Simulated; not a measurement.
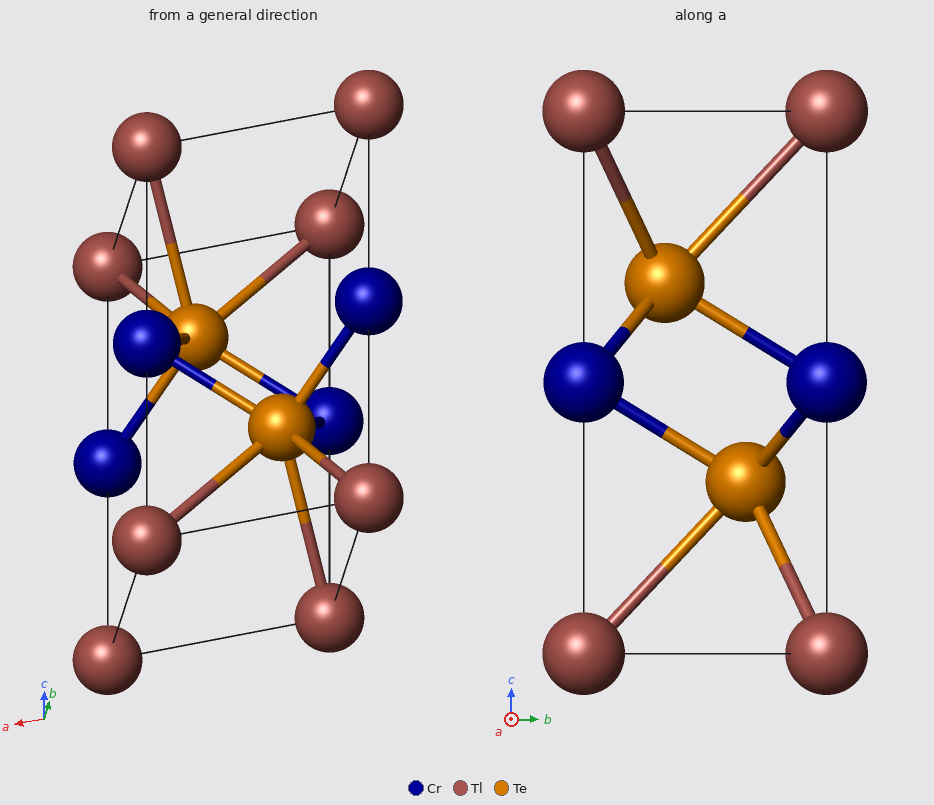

Ball-and-stick drawing of the structure, looking from a general direction and along the a axis. Lines trace the edges of the conventional unit cell.

Connected in the drawing: Cr–Te up to 3.46 Å, Te–Tl up to 3.68 Å (cut-off distances).

Determine the stoichiometry.

Answer. TlCrTe$_{2}$. The cell holds 1 Tl, 1 Cr, 2 Te, counting shared atoms by their share.

What lattice type does the structure have?

Answer. Primitive hexagonal lattice; the crystal system is trigonal.

What space-group symmetry does the structure have?

Answer. P-3m1 (No. 164), with Cr on 1b, Tl on 1a and Te on 2d.

What kind of network do the bonds form?

Answer. The bonds build a three-dimensional framework.

The structure comes from a structure listed in the Materials Project. Earlier steps of the study may have refined or changed the cell and positions. An electronic-structure calculation with the program was run on it.

Timing: the PBE single point behind this (4 atoms in its input) took 34 s (wall time) on one thread of Intel Xeon Platinum 8581C (Emerald Rapids), with a peak memory of 0.84 GiB. The host was shared, and the program was a development build.
